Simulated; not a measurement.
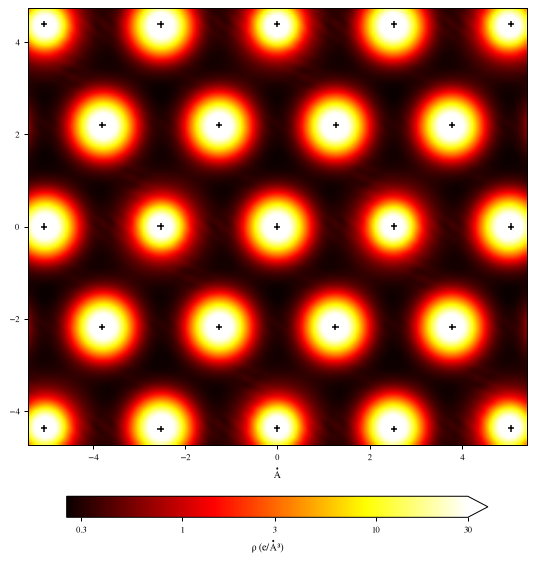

The valence pseudo-density on a plane through atoms (crosses mark nuclei in the plane).

Theory: DFT PBE, scalar-relativistic, plane waves, PAW.

Candidates:
A. ZnS, a = 3.84 Å, b = 3.84 Å, c = 6.30 Å, α = 90.00°, β = 90.00°, γ = 120.00°. Space group P6₃mc; a cell that goes back to a database of computed crystals (as listed there, or changed since), not necessarily the ambient phase.
B. Ni₃Ge (interface cell), a = 5.06 Å, b = 5.06 Å, c = 12.38 Å, α = 90.00°, β = 90.00°, γ = 120.00°. Computed without spin polarisation.

> Which system is this?

Candidate B: Ni₃Ge on the (001) plane of the calculation cell, which holds Ni and Ge. Ni–Ge (2.53 Å): ρ at the midpoint is about 0.37 e/Å³, with its minimum of 0.32 e/Å³ about 1.4 Å from Ni. Ni–Ni (2.54 Å): ρ at the midpoint is about 0.32 e/Å³.

Run times: of two timed runs behind this (PBE cell relaxation; inputs of 4 to 24 atoms), the shorter needed 35 s of wall time and the longer 6 min, on 1 to 4 threads of Arm Neoverse V1 or Arm Neoverse V2. The hosts were shared, so the times are rough. The program was a development build.
